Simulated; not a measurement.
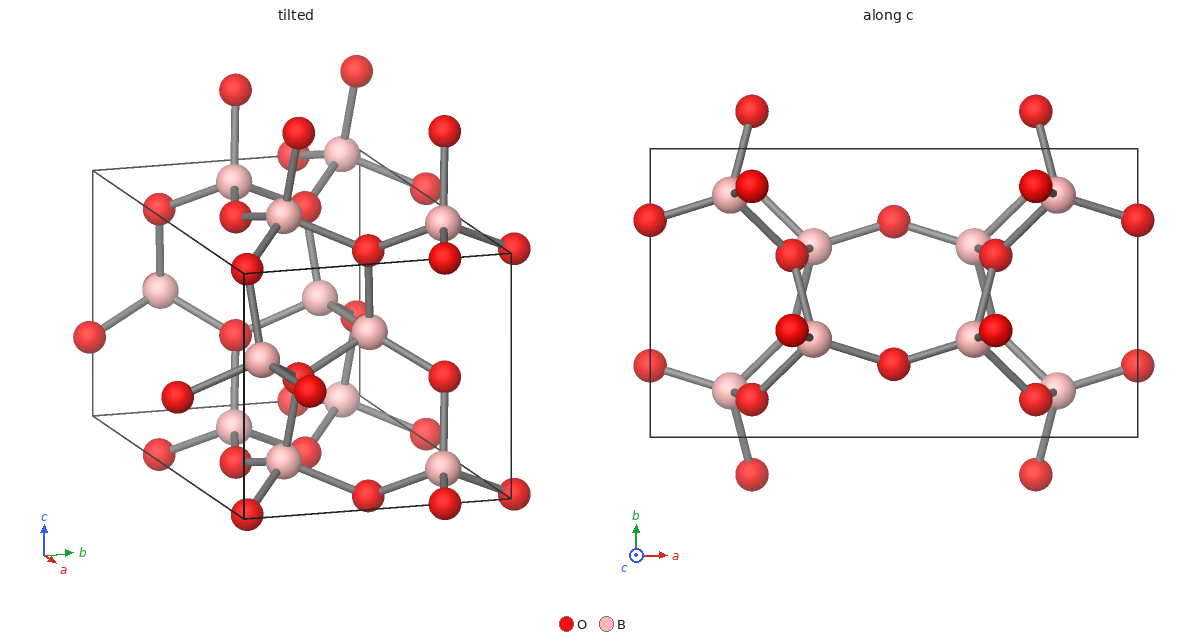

An orthographic ball-and-stick view of the structure, slightly off an axis and along the c axis. Atoms at the boundary of the conventional unit cell (the box) are drawn once for each face, edge or corner they touch. Some neighbours outside the box are added. Cell: a = 7.73 Å, b = 4.57 Å, c = 4.09 Å, α = 90.00°, β = 90.00°, γ = 90.00°.

Note that this is a structure as deposited in the Crystallography Open Database, scaled to 97.4 % of the listed volume, and that it hasn't been relaxed. The program was used for an electronic-structure calculation on it.

**In words:**

The material is B₂O₃. Its lattice is base-centred orthorhombic, its space group Cmc2_1 (No. 36). With Z = 4, the cell contains 8 B, 12 O. The B atoms are each bonded to four O in a distorted tetrahedral arrangement at about 1.4 to 1.5 Å. O takes two kinds of site: 4a with two B in a bent arrangement at about 1.4 Å; 8b with three B in a trigonal planar arrangement at about 1.5 Å. The bonds build a three-dimensional framework.

All computed values are from DFT, PAW plane waves, PBE. Settings: wavefunction cutoff 420 eV, k-points about 0.26 Å⁻¹ apart, Fermi-Dirac smearing of 0.1 eV, no spin polarisation.

**Is the electronic structure metallic or gapped?**

An insulator at this level, with a gap of 8.93 eV on the k-mesh.

**Predict the Bader charges.**

B +2.39 e; O -1.59 e.

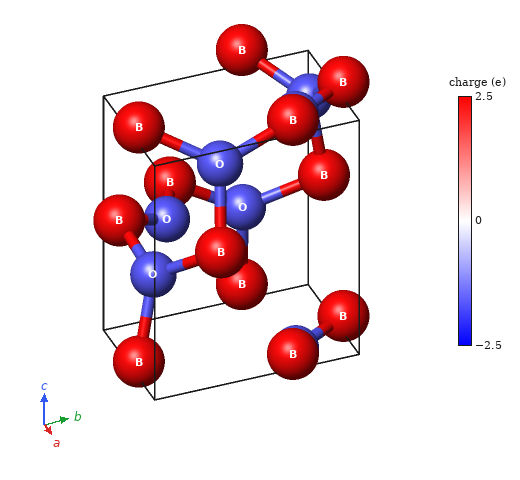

The atoms coloured by those charges. The run's cell of 10 atoms is drawn, so axes and origin can differ from the first picture.

**Can this geometry be taken as optimised?**

No. The largest force is 0.58 eV/Å, on O. The pressure is 15.0 GPa, so the cell would expand.

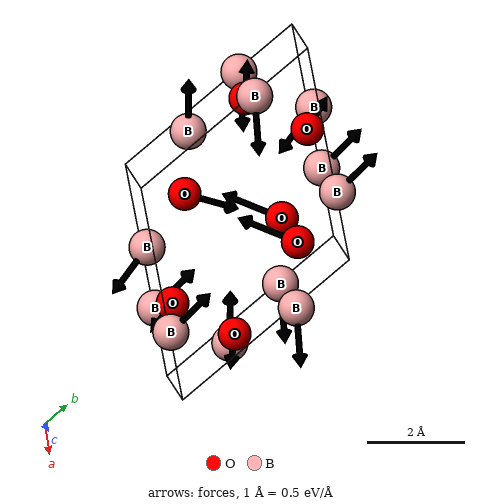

The forces as arrows. The run's cell of 10 atoms is drawn, so axes and origin can differ from the first picture.

Run time: the run behind this (10 atoms in its input) needed 2.1 min (wall time) on one thread (processor not recorded). The program was a development build.
